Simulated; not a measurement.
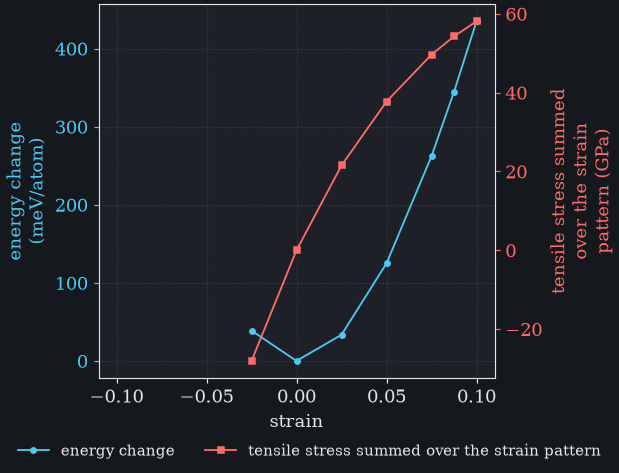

Plotted: energy change and tensile stress summed over the strain pattern against strain for Ta₂O₅, space group I4/mmm (No. 139).

Starting cell:
```xyz
7
Lattice="-2.6204 2.6204 4.7914 2.6204 -2.6204 4.7914 2.6204 2.6204 -4.7914" Properties=species:S:1:pos:R:3 pbc="T T T"
Ta    0.0000    0.0000    1.8844
Ta    0.0000    0.0000    7.6985
O     0.0000    0.0000    0.0000
O    -1.3102    1.3102    2.3957
O     1.3102   -1.3102    2.3957
O     1.3102    1.3102   -2.3957
O     1.3102    1.3102    2.3957
```

Calculation: homogeneous strain of a crystal along one Voigt pattern with engineering shear, fractional coordinates fixed, by plane-wave density functional theory with PAW datasets, free energies less that of the undisturbed cell; scalar-relativistic. Level: PBEsol, no spin polarisation.

wave cutoff 420 eV; k mesh 8×8×8; occupations Gaussian; smearing width 0.05 eV; k shift (0, 0, 0) (mesh steps); start relaxed; strain pattern (1, 1, 0, 0, 0, 0) (xx yy zz yz xz xy with engineering shear).

The points at strain −0.1000, −0.0750 and −0.0500 are left out of the plot. What values does the calculation give there?

| strain | energy change (meV/atom) | tensile stress summed over the strain pattern (GPa) |
| --- | --- | --- |
| −0.1000 | 775 | −169 |
| −0.0750 | 405 | −111 |
| −0.0500 | 167 | −64 |

Timing: 10 of the runs behind this (PBEsol single point; inputs of 7 atoms) needed 2.4 to 20 s of wall time each (median 3 s), on 2 threads of AMD EPYC 9R45 (Zen 5) or Arm Neoverse N1. Launch command: `dft run input.yaml --threads 2 --pin off --max-ram 5120MiB --backend cpu --events-out ev --progress --plain --runs-dir out`. The hosts were shared, and the program was a development build.
